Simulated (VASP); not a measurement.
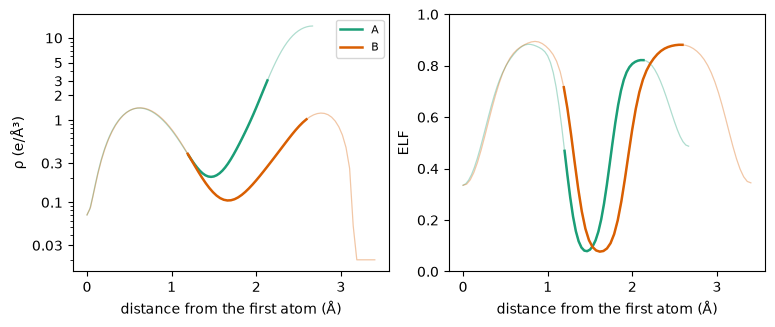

BaBrF. Valence pseudo-density and electron localisation function along straight lines between neighbouring atoms. Thin, pale parts lie inside the atomic spheres.

Space group P4/nmm; computed pressure about 2 GPa in this cell.

The calculation used Kohn-Sham DFT of a periodic cell, PBE, VASP PAW PBE potentials, recommended in VASP 6.6.1.

Core electrons are frozen (PAW), and the valence fields are smoothed inside the atomic spheres.

```cif
data_structure
_symmetry_space_group_name_H-M 'P 1'
_symmetry_Int_Tables_number 1
_cell_length_a 4.5080
_cell_length_b 4.5080
_cell_length_c 7.4410
_cell_angle_alpha 90.000
_cell_angle_beta 90.000
_cell_angle_gamma 90.000
_cell_volume 151.22
loop_
_atom_site_label
_atom_site_type_symbol
_atom_site_fract_x
_atom_site_fract_y
_atom_site_fract_z
_atom_site_occupancy
Ba1 Ba 0.00000 0.50000 0.80890 1
Ba2 Ba 0.50000 0.00000 0.19110 1
Br1 Br 0.00000 0.50000 0.35030 1
Br2 Br 0.50000 0.00000 0.64970 1
F1 F 0.50000 0.50000 0.00000 1
F2 F 0.00000 0.00000 0.00000 1
```

Which curve belongs to which contact (Ba–Br and Ba–F)? The first atom named is at distance zero.

Curve A: Ba–F (2.67 Å): ρ at the midpoint is about 0.24 e/Å³, with its minimum of 0.2 e/Å³ about 1.5 Å from Ba; the ELF is about 0.15 at the midpoint: a largely ionic contact. Curve B: Ba–Br (3.40 Å): the density is about 0.11 e/Å³ at the midpoint; the ELF is about 0.10 at the midpoint; an ionic contact with no shared pair.

Time and hardware: the PBE single point behind this (6 atoms in its input) needed 1.8 min of wall time on one MPI rank of Intel Xeon Platinum 8375C (Ice Lake). Launch command: `mpirun -np 1 vasp_std > vasp.out`. The host was shared, so the time is rough.
